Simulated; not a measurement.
## Geometry relaxation, with input and output: Rh (part 2 of 2)

The same run, continued: Rh (slab, 4 atoms in the cell); DFT PBEsol, scalar-relativistic, plane waves, PAW, no spin polarisation; cutoff 420 eV, 11×11×1 k-mesh, Gaussian smearing of 0.1 eV. The structure derives from an entry of the Crystallography Open Database. The input holds or restrains some coordinates. It belongs to a series of runs on one base structure; here: clean slab, lower half held.

Geometry of the input (Å; fractional positions):
```
2.6729  0.0000  0.0000
0.0000  2.6729  0.0000
0.0000  0.0000  22.6700
Rh 0.5000  0.5000  0.3749
Rh 0.0000  0.0000  0.4583
Rh 0.5000  0.5000  0.5417
Rh 0.0000  0.0000  0.6251
```

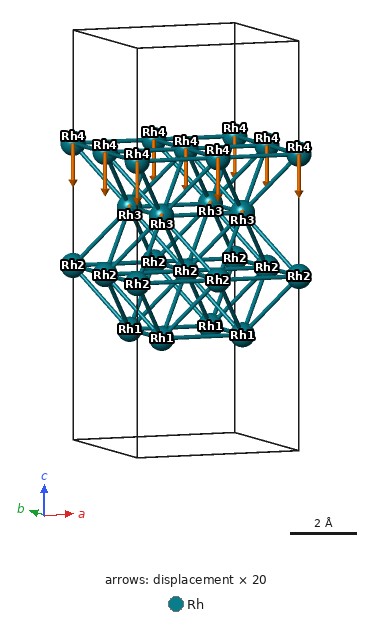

The starting structure with the displacements as orange arrows, magnified 20 times (ball-and-stick view of the 2 × 2 repeat of the cell, with the vacuum cut short, seen slightly off an axis). The largest move is that of Rh4, 0.069 Å. The lattice vectors keep their values. Among the contacts that change: Rh3–Rh4 2.673 → 2.621 Å. The energy falls by 5.4 meV per atom in 3 geometry steps. The largest force component left free by the constraints goes from 0.57 to 0.011 eV/Å. (Atoms are counted from 1 in the order of the input.)

```
WARN: The input density's exchange-correlation potential varies sharply where the density is thin. Do not read a vacuum level from v_tot or v_xc, or from such a field of the output density. On a cell that repeats whose density bears no net charge and no dipole along the vacuum's axis use v_es (v_loc + v_h of the components); under efield.dipole_correction with no amplitude use v_es + v_field, which holds any external_charges[].barrier, or the levels of the report's work_function block, which leave it out; under a non-zero efield.amplitude the vacuum is tilted and has no level; on a cell that repeats and bears such a dipole with no correction it is tilted too, and efield.dipole_correction with no amplitude gives each side of its ramp a level where efield: is served; in a cell that repeats whose density bears a net charge (total_charge, or a fill off its count) it is curved and has none; of a slab under crystal.periodic whose density bears no net charge use v_es, which has a level on each side, short of where the two are joined; of another it falls or rises all the way out and has none; of a slab beside external_charges read slab_vacuum_level instead, which it has where they leave it neutral. The grid or the basis barely resolves most such structure, and the values can differ between equally converged runs; as a rule a tighter scf.convergence.dr2_threshold does not remove it. Where the density itself ripples (under the LDA too) a higher basis.ecutwfc lessens it. The files hold the spikes' plane waves up to the density's cutoff. Files: v_tot and the like, and their columns of v_z.tsv (output.write_potential); v_xc and the like, and their columns of v_comp_z.tsv (output.write_potential_components); where files of the output density stand in their place, no point of their own thin density is over the threshold below, and this is of outcome.potential() and, of a run that writes arrays (npy), the arrays of these names. Measured: with its Gaussian average of σ = 0.25 Å subtracted twice, the exchange-correlation potential is over 0.1 eV at 1 of the grid points where the equally averaged density (valence and model cores) is under 1e-3 e/Å³, and 0.134 eV at the most among them, at an averaged density of 6.8e-9 e/Å³. See output.write_potential in the manual, Limitations
SCF converged after 5 iterations
Free energy (F): -25352.403936 eV
Harris-Foulkes:  -25352.403936 eV  (|F-HF|=2.26e-9)
Internal energy: -25352.364583 eV  (E = F + TS)
E sigma→0 (E₀):  -25352.384259 eV
Entropy (-TS):   -0.039353 eV (-9.838 meV/atom)
Fermi energy:    4.115519 eV
Dipole field:    D = -0.000457 V/Å  (p = -0.000409 e·Å, saw-weighted, corrected)
Work function:   Φ+ = 5.2297 eV   Φ− = 5.2194 eV
Levels:          The Fermi level and band energies are counted from a zero that moves with the ramp; work functions are not
--- Per-component energies (eV) ---
  E_band       = -1563.944070
  E_kinetic    = 2290.358986
  E_local      = -107376.162505  (includes V_loc(G=0)·N_el)
  E_nonlocal   = 1430.016446
  E_hartree    = 52143.955251
  E_xc         = -878.708185
  E_vxc        = -1106.817188  (∫ρ·V_xc dr)
  E_paw        = -14097.025057  (= ΣΔE_a)
  E_vpaw       = -1089.252700  (= ΣTr[D̂ρ^β])
  E_aug_tail   = 0.003238  (compensation charges beyond the density's cutoff)
  E_efield     = 0.000000  (sawtooth field / dipole correction)
  E_vefield    = -0.000495  (∫n·V_field dr)
  E_ewald      = 41134.092444
  E_core_change = 1.104799  (= ΣΔE_core)
  E_smearing   = -0.039353  (= −TS)
  E_closure    = 0.000000  (closes the sum)
  Σ components = -25352.403936   (vs F -25352.403936, Δ=0.00e0)
--- Forces (eV/Å), atoms counted from 1 ---
  atom   1  Rh     0.00000000     0.00000000     0.57024280
  atom   2  Rh     0.00000000     0.00000000    -0.56549234
  atom   3  Rh    -0.00000000     0.00000000    -0.01078096
  atom   4  Rh     0.00000000     0.00000000     0.00606634
  max |Σ_I F_I| component: 3.58e-5 eV/Å
--- Band table (eV; the first three rows and the last of 21) ---
  k-point 0: bands = ["-74.8065", "-74.6831", "-74.0784", "-74.0057", "-42.8968", "-42.5417", "-42.5190", "-42.5190", "-42.3452", "-42.3452", "-41.8568", "-41.8171", "-41.8171", "-41.7813", "-41.7468", "-41.7468", "-3.3770", "-2.1321", "-1.7571", "-1.5426", "-1.0574", "-0.8416", "0.2823", "0.8593", "1.2967", "1.2967", "2.4670", "2.4690", "2.4690", "2.8477", "3.0306", "3.2556", "3.8680", "3.9672", "3.9672", "4.5987", "4.7979", "4.9149", "4.9149", "5.0603", "6.6809"]
  k-point 1: bands = ["-74.8019", "-74.6806", "-74.0754", "-74.0026", "-42.8891", "-42.5988", "-42.5131", "-42.4986", "-42.3820", "-42.3438", "-41.8555", "-41.8457", "-41.8154", "-41.7828", "-41.7743", "-41.7447", "-3.1679", "-1.9776", "-1.6031", "-1.3855", "-0.9347", "-0.6762", "0.3504", "0.9669", "1.2304", "1.3367", "1.9461", "2.3456", "2.5156", "2.9946", "3.2366", "3.3976", "3.4505", "3.4574", "4.2503", "4.2682", "4.3957", "4.6752", "4.9896", "5.7265", "7.5057"]
  k-point 2: bands = ["-74.7895", "-74.6742", "-74.0674", "-73.9944", "-42.8717", "-42.7001", "-42.5052", "-42.4968", "-42.4652", "-42.3404", "-41.9312", "-41.8645", "-41.8415", "-41.8106", "-41.7718", "-41.7390", "-2.6192", "-1.6952", "-1.1302", "-1.0555", "-0.8226", "-0.0119", "0.6793", "1.1755", "1.2463", "1.4278", "1.4337", "2.0376", "2.3100", "2.9044", "2.9087", "3.1665", "3.1686", "3.2068", "4.1183", "4.1500", "4.4404", "4.6618", "4.9743", "6.7634", "8.7785"]
  k-point 20: bands = ["-74.7078", "-74.6154", "-74.0018", "-73.9280", "-42.9293", "-42.9293", "-42.7089", "-42.6903", "-42.6213", "-42.5414", "-42.1628", "-42.1618", "-42.0965", "-42.0961", "-41.8286", "-41.7434", "-1.9360", "-1.8347", "-1.5094", "-1.5044", "-0.6856", "-0.5831", "-0.0708", "-0.0570", "1.9528", "1.9984", "3.4900", "3.5248", "4.1046", "4.1328", "4.3711", "4.4213", "4.8155", "4.9710", "5.4244", "5.5391", "8.1821", "9.1378", "10.8228", "11.7789", "13.2512"]
--- Relaxed structure (4 steps of the walk, 4 accepted, 0 SCFs on fresh bases) ---
  F+E_penalty+E_count = -25352.40393583 eV   max|allowed force component| = 1.078e-2 eV/Å
  atoms:
    - { symbol: Rh, position: [0.49999999999999994, 0.49999999999999994, 0.37494503079999997] }
    - { symbol: Rh, position: [0.0, 0.0, 0.4583150103] }
    - { symbol: Rh, position: [0.49999999999999994, 0.49999999999999994, 0.5419050345312637] }
    - { symbol: Rh, position: [-2.3057618427821577e-33, 0.0, 0.6220227123101012] }
```

Trajectory as extended XYZ (Å, eV, eV/Å), 4 frames, from step=1 to step=4
```
4
Lattice="2.6729 0.0000 0.0000 0.0000 2.6729 0.0000 0.0000 0.0000 22.6700" Properties=species:S:1:pos:R:3:forces:R:3 step=1 energy=-25352.38238
Rh    1.3364    1.3364    8.5000    0.0000   0.0000   0.5710
Rh    0.0000    0.0000   10.3900    0.0000   0.0000  -0.5063
Rh    1.3364    1.3364   12.2800    0.0000   0.0000   0.5062
Rh    0.0000    0.0000   14.1700    0.0000   0.0000  -0.5708
4
Lattice="2.6729 0.0000 0.0000 0.0000 2.6729 0.0000 0.0000 0.0000 22.6700" Properties=species:S:1:pos:R:3:forces:R:3 step=2 energy=-25352.39897
Rh    1.3364    1.3364    8.5000    0.0000   0.0000   0.5475
Rh    0.0000    0.0000   10.3900    0.0000   0.0000  -0.7062
Rh    1.3364    1.3364   12.2705    0.0000   0.0000  -0.1241
Rh    0.0000    0.0000   14.0595    0.0000   0.0000   0.2822
4
Lattice="2.6729 0.0000 0.0000 0.0000 2.6729 0.0000 0.0000 0.0000 22.6700" Properties=species:S:1:pos:R:3:forces:R:3 step=3 energy=-25352.40393
Rh    1.3364    1.3364    8.5000    0.0000   0.0000   0.5705
Rh    0.0000    0.0000   10.3900    0.0000   0.0000  -0.5654
Rh    1.3364    1.3364   12.2850    0.0000   0.0000  -0.0108
Rh    0.0000    0.0000   14.1012    0.0000   0.0000   0.0062
4
Lattice="2.6729 0.0000 0.0000 0.0000 2.6729 0.0000 0.0000 0.0000 22.6700" Properties=species:S:1:pos:R:3:forces:R:3 step=4 energy=-25352.40394
Rh    1.3364    1.3364    8.5000    0.0000   0.0000   0.5702
Rh    0.0000    0.0000   10.3900    0.0000   0.0000  -0.5655
Rh    1.3364    1.3364   12.2850    0.0000   0.0000  -0.0108
Rh    0.0000    0.0000   14.1012    0.0000   0.0000   0.0061
```

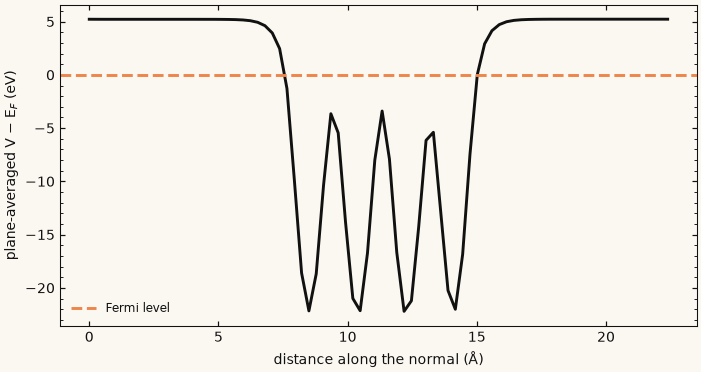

Plane average of the electrostatic potential energy of an electron across the cell, from the Fermi level. The vacuum level lies 5.23 eV above the Fermi level.

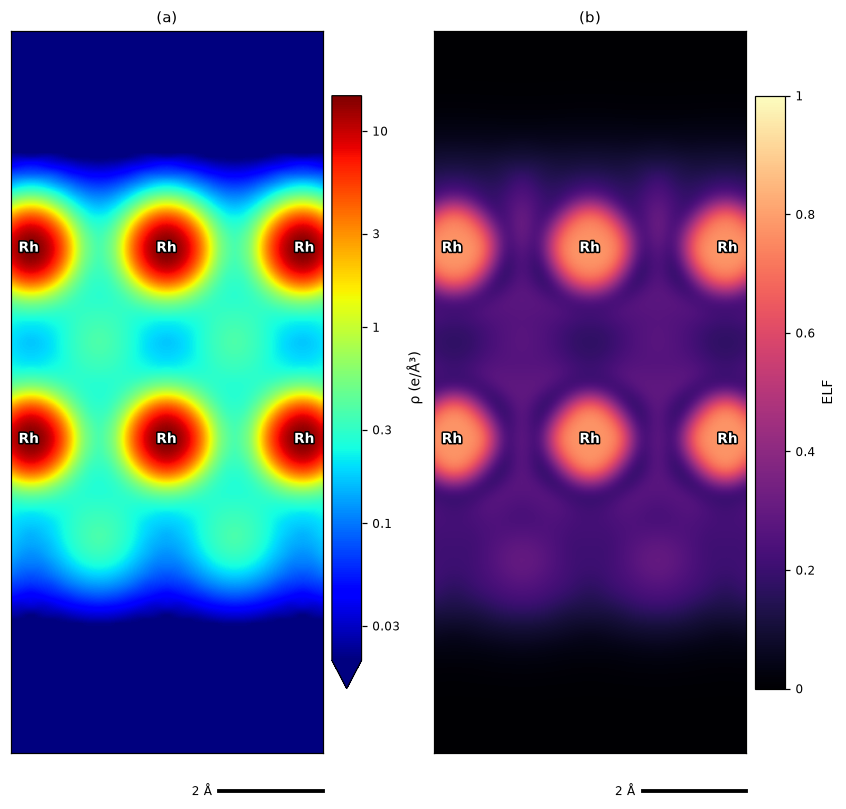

(a) valence pseudo-density; (b) ELF on the (010) plane of the calculation cell, a cut from vacuum to vacuum. Rh–Rh (2.67 Å): ρ at the midpoint is about 0.37 e/Å³; the ELF is about 0.25 at the midpoint (no localised pair between them). The density dies away to nearly zero in the vacuum. The strong features right at Rh lie inside the PAW spheres (semicore, d or f shells) and say nothing about bonding. The fields are those of the smooth PAW valence density.

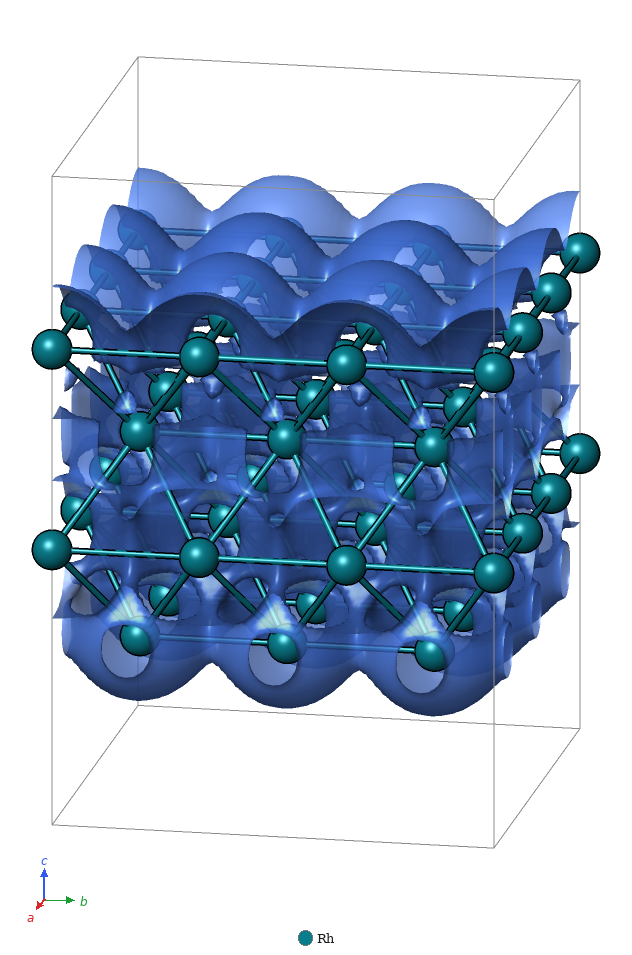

Isosurface of the valence electron density at 0.3 e/Å³ (blue), seen slightly off an axis. Sticks mark near contacts. At this value the density is joined into sheets; it holds about 95 % of the electrons treated as valence (semicore included). On the grid the lowest density along these lines, outside the cores, is 0.42 e/Å³ (Rh–Rh, 2.62 Å) and 0.37 e/Å³ (Rh–Rh, 2.67 Å).

A run of the PBEsol relaxation behind this (4 atoms in its input) took 80 s (wall time) on one thread of Intel Xeon at 2.7 GHz, with a peak memory of 0.43 GiB. Launch command: `dft run input.yaml --threads 1 --pin off --max-ram 2560MiB --backend cpu --events-out ev --progress --plain --runs-dir out`. The host was shared, so the time is rough. The program was a development build.
